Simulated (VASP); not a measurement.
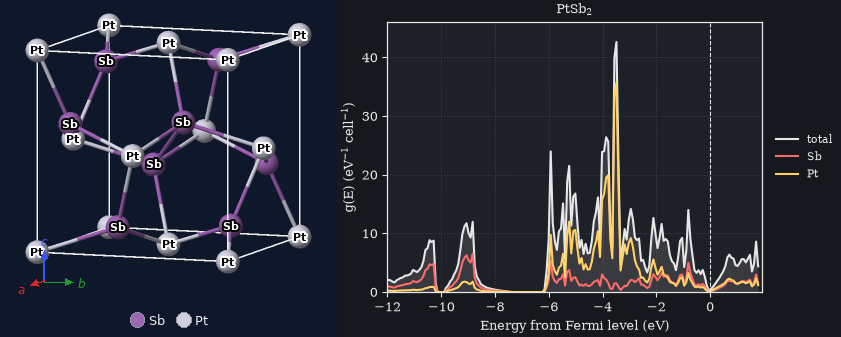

Density of states, beside the structure. Energies are counted from the Fermi level. The partial curves are projected inside the PAW spheres; the rest of the total lies in parts that aren't drawn and between the spheres.

Calculation on pyrite-type PtSb2, space group Pa-3, 12 atoms in the cell; cubic a = 6.460 Å.

Level of theory: PBE, VASP PAW PBE potentials, release 64 (Sb, Pt), no spin polarisation, no spin-orbit coupling, 6×6×6 k mesh in the self-consistent step, 520 eV cutoff, Methfessel-Paxton smearing of 0.1 eV; code VASP.

Question: Metal or insulator, and how many states lie at the Fermi level?

Answer: It is a metal. The density of states is about 0.58 per eV and cell at the Fermi level (mean within 0.1 eV) and changes fast nearby: within 0.3 eV it runs from 0.3 to 3.8 per eV and cell.

Question: Where is the tallest peak in the window, and which states make it?

Answer: The tallest peak in the window is at −3.5 eV; by projected weight it is Pt almost alone (inside the spheres).

The density of states was taken on a 9×9×9 mesh with the tetrahedron method. Spin-orbit coupling is left out, which matters for Pt and Sb. The bands overlap only a little at an even electron count, and semilocal functionals can close small gaps, so the real material need not be a metal. The cell was derived from a database entry in an earlier step, so it needn't be the measured one.

Time and hardware: the VASP run behind this (12 atoms in its input) took 93 s of wall time on 4 MPI ranks of Intel Xeon 6975P-C (Granite Rapids). The command was `mpirun -np 4 vasp_std > vasp.out`. The host was shared with other jobs, which can slow a run.
